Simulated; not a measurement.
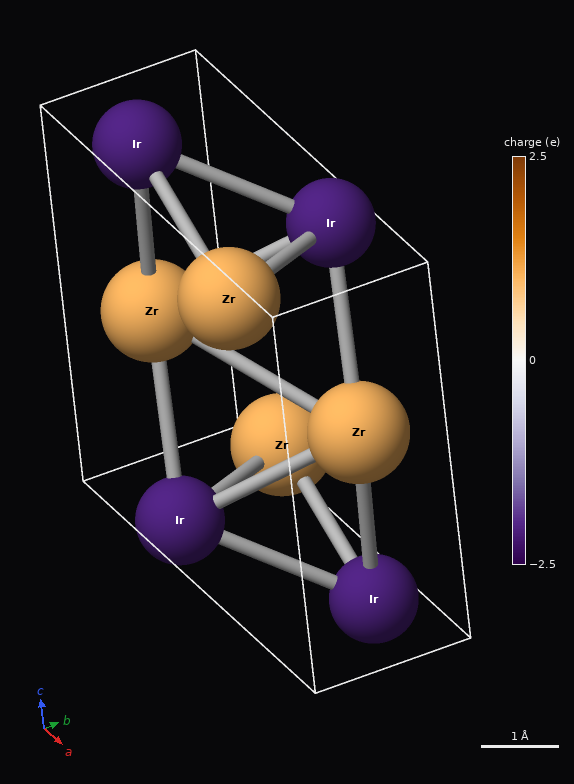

Crystal structure, ball-and-stick style, seen slightly off an axis. The lines enclose the simulation cell; boundary atoms appear with their images. The atoms of this Zr$_{2}$Ir cell are coloured by their Bader charge.

Results below were computed with DFT PBEsol, scalar-relativistic, plane waves, PAW; the settings were E_cut = 420 eV, k-mesh 8×8×8, Gaussian smearing of 0.1 eV, no spin polarisation.

Question: Which element is the most positive, and which the most negative?

Answer: Most positive: Zr; most negative: Ir. Charges: about Zr +1.0 e; Ir -2.0 e.

The structure comes from a structure listed in the Materials Project. Earlier steps of the study, as a rule a relaxation of our own, may have changed the cell and positions, so they can lie some per cent off the listed ones. An electronic-structure calculation with the program was run on it.

A run of the PBEsol single point behind this (6 atoms in its input) took 69 s (wall time) on 2 threads of Arm Neoverse V1, with a peak memory of 0.84 GiB. The host was shared, and the program was a development build.
